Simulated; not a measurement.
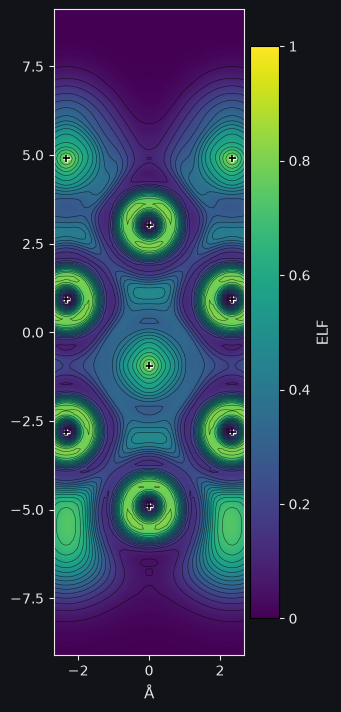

The ELF on a plane through atoms (crosses mark nuclei in the plane).

These are results of DFT PBE, scalar-relativistic, plane waves, PAW, not measurements.

Candidates:
A. LaGa2, a = 4.33 Å, b = 4.33 Å, c = 4.46 Å, α = 90.00°, β = 90.00°, γ = 120.00°. Space group P6/mmm; a generated structure, not necessarily the stable one; built by placing these elements on a known structure type; computed without spin polarisation.
B. W (slab), a = 2.76 Å, b = 2.76 Å, c = 24.00 Å, α = 90.00°, β = 90.00°, γ = 109.47°. 
C. Zr2Au (slab), a = 3.31 Å, b = 3.31 Å, c = 24.81 Å, α = 90.00°, β = 90.00°, γ = 90.00°. Not relaxed (largest force component 0.8 eV/Å).

Which candidate gave the map?

Answer. Candidate C: Zr2Au on the (110) plane of the calculation cell, a cut from vacuum to vacuum, which holds Zr and Au. Zr–Au (3.00 Å): the ELF is about 0.25 at the midpoint: no localised pair shows between them. Zr–Zr (3.14 Å): the ELF is about 0.20 at the midpoint: no shared electron pair shows on this line.

Wall-clock times: PBE single point (6 atoms), 19 s; PBE cell relaxation (3 atoms), 33 s; PBE relaxation (5 atoms), 2.1 min. They ran on 2 threads of Arm Neoverse V1. This isn't a like-for-like benchmark. The hosts were shared, and the program was a development build.
